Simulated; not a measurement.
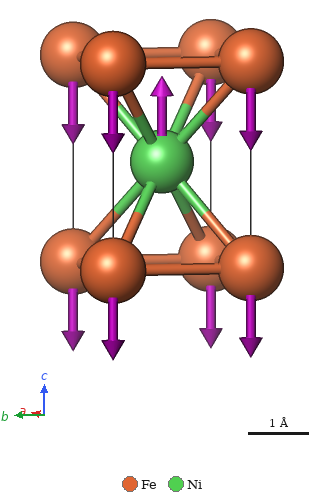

Lattice vibrations of a crystal of FeNi, space group P4/mmm (No. 123), at the zone centre. The optical levels lie at 216 (×2), 303 cm⁻¹. One mode is drawn. The purple arrows are the displacements of the atoms (eigenvector over the root of the mass), of arbitrary overall length and sign. The picture is a ball-and-stick view of the cell of the calculation, seen from a free direction.

These are results of DFT LDA, scalar-relativistic, plane waves, PAW, not measurements. (plane-wave cutoff 420 eV; k-point mesh 18 × 18 × 12; occupations gaussian; smearing width 0.2 eV; collinear spin)

The frequencies depend somewhat on the k-mesh and the smearing.

Which of these frequencies is the drawn mode's?

Answer. The level at 303 cm⁻¹. This is the A₂u mode, the highest optical level, infrared-active by symmetry. The Fe sublattice moves against the Ni sublattice, along c; the kinetic energy is shared as Fe 51 %, Ni 49 %. In this calculation the crystal has no gap, so free carriers would screen its infrared response.

Cost: a run of the LDA phonon calculation behind this took 2.8 min (wall time) on one thread of Intel Xeon 6975P-C (Granite Rapids), with a peak memory of 1.8 GiB. The host was shared with other jobs. The program was a development build.
